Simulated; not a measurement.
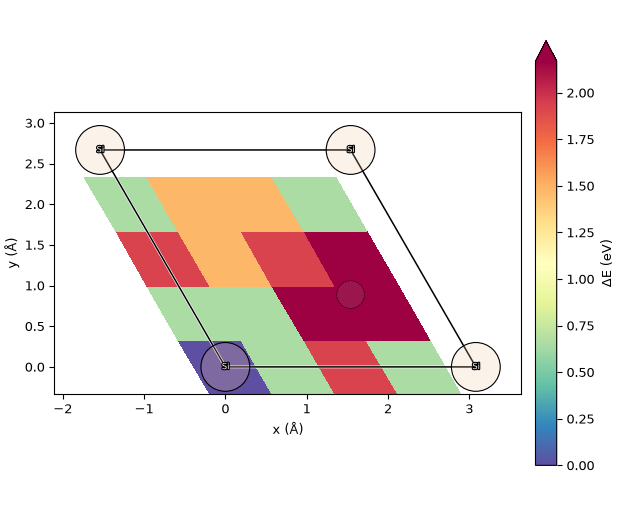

Energy landscape of H on a SiC(111) slab cut from the F-43m phase (6 atoms of substrate and one adsorbate in a 1 × 1 cell). One H atom a 1 × 1 cell is placed over a mesh of places on the rigid (1 1 1) surface, and only its height is relaxed. Places are given modulo a cell vector. The map is drawn in real space over the plane of the surface. The grid has 4 × 4 points. All energies are given in eV relative to the lowest grid point. This mesh misses the points at thirds of the hexagonal cell. With one adsorbate in each 1 × 1 cell, its nearest image is 3.1 Å away, so neighbouring adsorbates interact. All numbers below come from DFT PBEsol, scalar-relativistic, plane waves, PAW.

Drawn: one coloured cell a grid point, labelled circles for the atoms of the top layer and small ones for the second layer, the outline of one cell of the plane, one colour for all values above the top of the scale. 

### Describe this landscape.

The lowest grid point is at the top site over a surface Si atom, (0/4, 0/4) of the cell vectors. The highest grid point, (2/4, 1/4) of the cell vectors [nearest 1 C at 2.02 Å and 1 Si at 1.98 Å], lies 2.17 eV above the lowest. At the lowest point the adsorbate has 1 Si at 1.51 Å as nearest neighbours, at the highest 1 C at 2.02 Å and 1 Si at 1.98 Å. Its relaxed height above the top atom is 1.51 Å at the lowest and 1.46 Å at the highest point.
